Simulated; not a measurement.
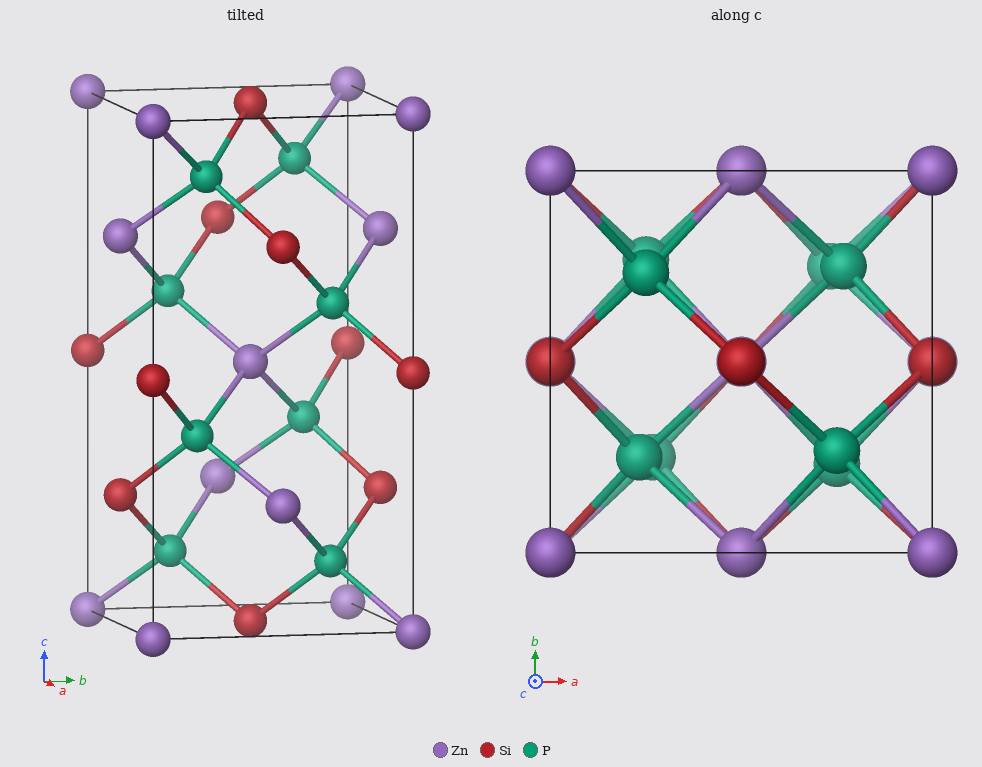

Drawn in the ball-and-stick manner and seen slightly off an axis and along the c axis. The frame is the conventional unit cell; atoms at its boundary are shown with their periodic copies. Cell: a = 5.42 Å, b = 5.42 Å, c = 10.54 Å, α = 90.00°, β = 90.00°, γ = 90.00°.

Starting structure: a structure listed in the Materials Project. Earlier steps of the study may have refined or changed the cell and positions. A calculation with the program used it as input.

In words:

The material is ZnSiP₂. It is body-centred tetragonal, space group I-42d (No. 122). Prototype: chalcopyrite. The cell has 16 atoms, namely 4 Zn, 4 Si, 8 P. Each Zn atom is coordinated by four P in a tetrahedral arrangement at about 2.4 Å. About every Si there are four P in a tetrahedral arrangement at about 2.3 Å. The coordination shell of P holds two Zn and two Si in a tetrahedral arrangement (about 2.4 Å to Zn, 2.3 Å to Si). The bonds build a three-dimensional framework.

Level of theory: DFT PBE, scalar-relativistic, plane waves, PAW. Settings were plane waves up to 420 eV, k-points about 0.21 Å⁻¹ apart, Gaussian smearing of 0.02 eV, no spin polarisation.

Does it come out as a metal, or with a gap?

A semiconductor at this level, with a gap of 1.36 eV, direct.

State the Bader charges by element.

Zn +0.61 e; Si +1.88 e; P -1.24 e.

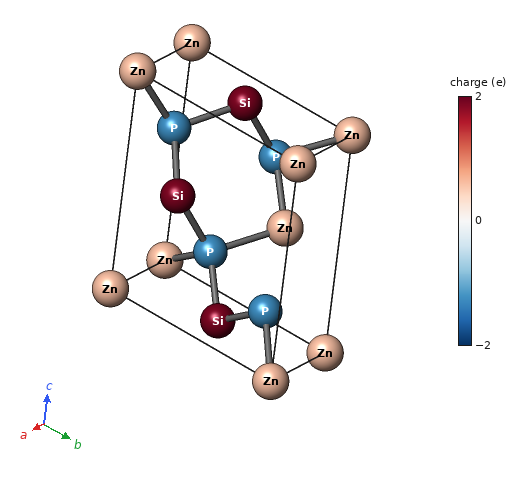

The atoms coloured by those charges. The run's cell of 8 atoms is drawn in a reduced setting, so axes and origin can differ from the first picture.

Do the forces and the stress vanish for this geometry?

Yes. All forces vanish to within 0.01 eV/Å. The pressure is 0.0 GPa, close to zero.

Time and hardware: a run of the PBE single point behind this (8 atoms in its input) needed 2.8 min on 2 threads of Arm Neoverse V1, with a peak memory of 0.93 GiB. Launch command: `dft run input.yaml --threads 2 --pin off --max-ram 5120MiB --backend cpu --events-out ev --progress --plain --runs-dir out`. The host was shared, and the program was a development build.
